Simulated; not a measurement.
**KF: density, localisation and related maps**

```
K F
1.0
     2.51195    0.00000   -2.51195
    -2.51195    2.51195    0.00000
     5.10530    5.10530    5.10530
K F
3 3
Direct
  0.00000 0.00000 0.00000
  0.66667 0.33333 0.33333
  0.33333 0.66667 0.66667
  0.33333 0.66667 0.16667
  0.00000 0.00000 0.50000
  0.66667 0.33333 0.83333
```

Space group R-3m; computed pressure about 3 GPa in this cell.

Method: DFT LDA, scalar-relativistic, plane waves, PAW.

The density is the valence pseudo-density of a PAW calculation; it isn't the true density close to the nuclei.

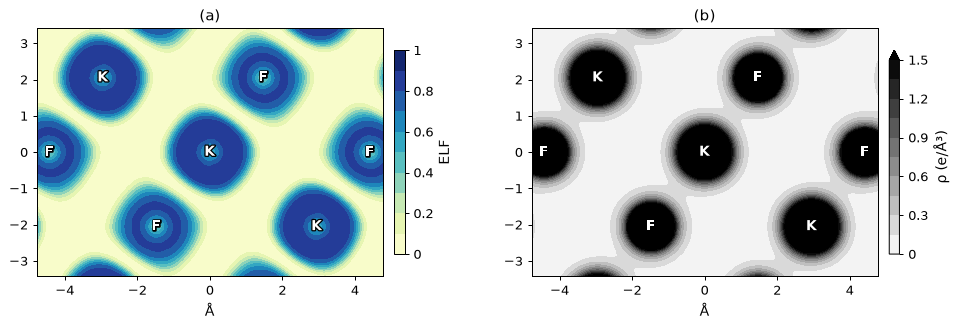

Figure 1. (a) electron localisation function; (b) valence electron density on the (110) plane of the conventional cell.

Q: Read the bonding off the picture.

A: The plane passes through K and F nuclei.
K–F (2.53 Å): ρ at the midpoint is about 0.18 e/Å³; the ELF is about 0.05 at the midpoint: a closed-shell, largely ionic contact.
Between the atoms the lowest density in this plane is 0.01 e/Å³.
The features right at K lie inside the PAW spheres, where the map follows smoothed inner orbitals and isn't to be read closely.

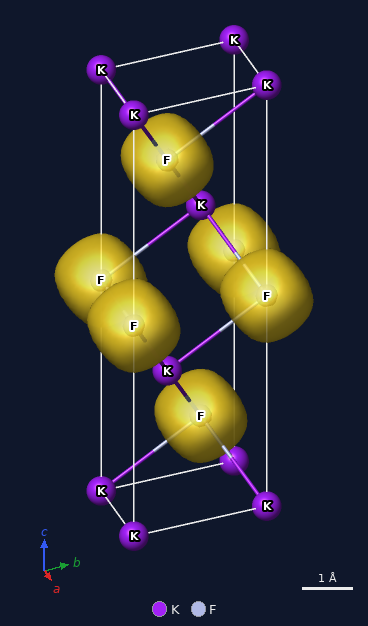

Figure 2. Isosurface of the electron localisation function at 0.6 (yellow), seen slightly off an axis. Only the valence region is drawn (cores and ρ < 0.01 e/Å³ removed). Sticks mark near contacts.

Q: What do the ELF domains correspond to?

A: The ELF exceeds this value in three regions wrapped around F (the valence shell of each), counted in one cell of 6 atoms. Any copies at cell faces, edges or corners count once.

Q: Does the calculation give a band gap?

A: It is gapped, with a Kohn–Sham gap of 6.7 eV at the computed k-points (the band edges may lie off the mesh, which would make the gap smaller).

The LDA single point behind this (2 atoms in its input) took 2.1 s of wall time on one thread of Arm Neoverse V2. Launch command: `dft run input.yaml --threads 1 --pin off --max-ram 2048MiB --backend cpu --events-out ev --progress --plain --runs-dir out`. The host was shared, and the program was a development build.
